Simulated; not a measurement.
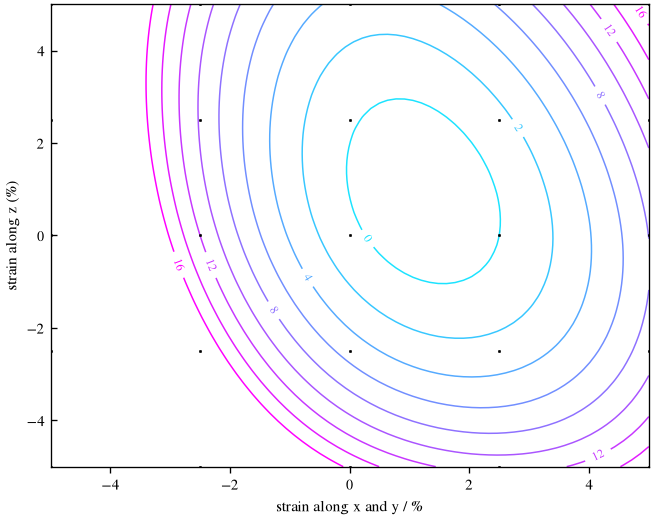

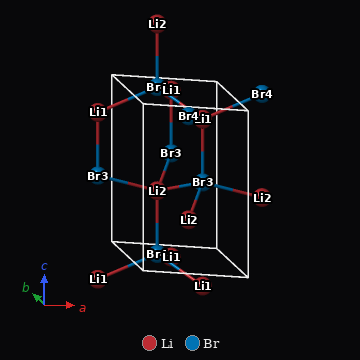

Energy landscape of LiBr (P6_3mc, No. 186; 4 atoms in the cell). The cell is strained homogeneously, by one strain along x and y and another along z, with fractional coordinates fixed (x along [1 0 0], z along [0 0 1] of the conventional cell). Coordinates scanned: (1) strain along x and y; (2) strain along z. Grid: 5 × 5 points. Points are written as (first, second). All energies are given in meV/atom relative to the lowest grid point. The reference cell is the one listed in the database, not relaxed at this level. All numbers below come from DFT PBE, scalar-relativistic, plane waves, PAW. Settings: cutoff 420 eV, k-mesh 6×6×4 in the order of the run's cell vectors, gaussian smearing 0.05 eV, no spin polarisation.

Drawn: contour lines labelled in meV/atom (none above 16), dots at the grid points. Between grid points the surface is interpolated. The second picture is the reference structure.

Question: Summarise what can be read from the map.

Answer: The lowest grid point is at (2.5 %, 0.0 %). The bottom of the well lies between grid points, at about (1.2 %, 0.9 %), about 1.2 meV/atom lower on the interpolated surface. It is the only kind of minimum in the scanned range. The highest grid point, (−5.0 %, −5.0 %), lies 61.1 meV/atom above the lowest. Round the minimum the valley is somewhat tilted: raising strain along x and y shifts the best value of strain along z downwards (coupling k₁₂/√(k₁₁k₂₂) about 0.3). The gap on the k-mesh is 4.9 eV at the lowest point and runs from 4.7 to 5.4 eV over the map.
